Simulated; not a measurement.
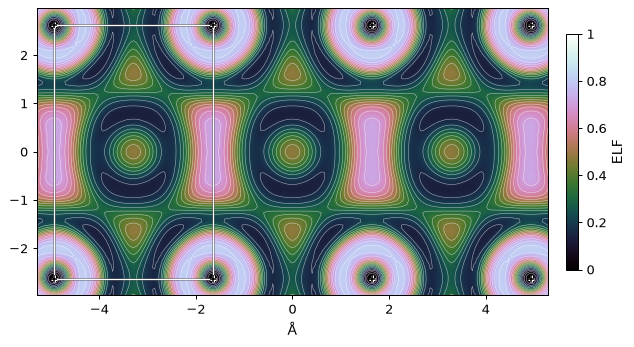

The electron localisation function on a plane through atoms (crosses mark nuclei in the plane).

Method: Kohn-Sham DFT of a periodic cell, PBE, built-in PAW.

Candidates:
A. Si, a = 2.62 Å, b = 2.62 Å, c = 2.47 Å, α = 90.00°, β = 90.00°, γ = 120.00°. Space group P6/mmm; a cell that goes back to a database of computed crystals (as listed there, or changed since), not necessarily the ambient phase; computed pressure about 3 GPa in this cell.
B. Ba2NF, a = 3.66 Å, b = 3.66 Å, c = 5.11 Å, α = 90.00°, β = 90.00°, γ = 90.00°. Space group P4/mmm; a cell that goes back to a database of computed crystals (as listed there, or changed since), not necessarily the ambient phase; computed pressure about 30 GPa in this cell.
C. Zr, a = 3.30 Å, b = 3.30 Å, c = 5.25 Å, α = 90.00°, β = 90.00°, γ = 120.00°. Space group P6₃/mmc; computed pressure about −5 GPa in this cell.

Which system is this?

Candidate C: Zr on the (100) plane of the conventional cell, which holds Zr. Zr–Zr (3.30 Å): the ELF is about 0.25 at the midpoint: no localised pair shows between them.

Wall time of the runs: PBE single point (2 runs), 0.69 to 1.1 s each; PBE cell relaxation (4 atoms), 11 s. They ran on 2 threads of Arm Neoverse V1 or Arm Neoverse V2. This isn't a like-for-like benchmark. The hosts were shared, and the program was a development build.
